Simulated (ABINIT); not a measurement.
**Run report: MoN$_{2}$, band-structure run (part 4 of 4)**

Continued. System: MoN$_{2}$ (C2/m, 6 atoms in the cell). Method: Kohn-Sham DFT of a periodic cell, r2SCAN, JTH PAW PBE v2.0, no spin polarisation (ABINIT 10.8.3); cutoff 843.55 eV, 5×5×4 k-mesh, fermi-dirac of 0.05 eV. The structure derives from a Materials Project entry.

Geometry of the input (Å; fractional positions):
```
5.3647  -1.8690  0.0000
5.3647  1.8690  0.0000
-1.5858  0.0000  3.8732
Mo 0.6168  0.6168  0.3078
Mo 0.3832  0.3832  0.6922
N  0.5850  0.5850  0.8449
N  0.4150  0.4150  0.1551
N  0.8334  0.8334  0.5565
N  0.1666  0.1666  0.4435
```

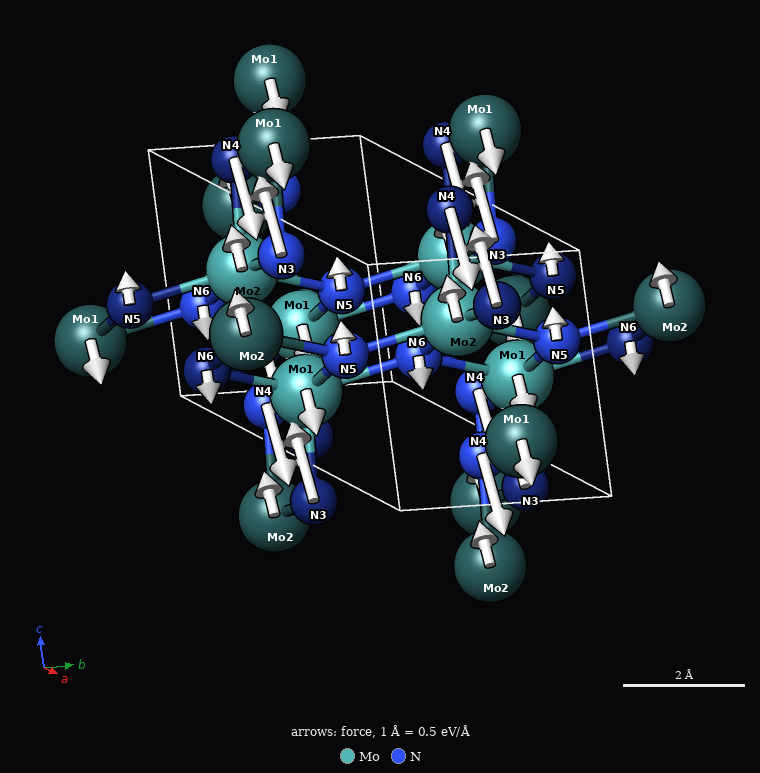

Figure 1. Forces on the atoms as white arrows (ball-and-stick view of the cell 2 times as large as that of the calculation, set on its symmetry axes, seen slightly off an axis; neighbours outside the cell are drawn fainter; atoms are numbered from 1 in the order of the input). The largest act on N3, N4 (0.81 eV/Å); Mo1, Mo2 (0.44 eV/Å); N5, N6 (0.31 eV/Å). The geometry is not a stationary point of this energy.

**Results in brief**

| quantity | value |
| --- | --- |
| outcome | converged |
| space group (tolerance 0.01 Å) | C2/m (12) |
| electrons treated | 48 |
| free energy | −4033.0494 eV |
| Fermi energy of the self-consistent step | 6.189 eV |
| gap on the k-point mesh | none (metallic) |
| pressure | −3.75 GPa |
| largest force (length of the vector) | 0.813 eV/Å |
| hardware | 4 threads of Intel Xeon (Granite Rapids), 32 GiB of memory available, shared host |
| wall time | 3.3 min (CPU time 13 min) |
| peak memory | 1.1 GiB |
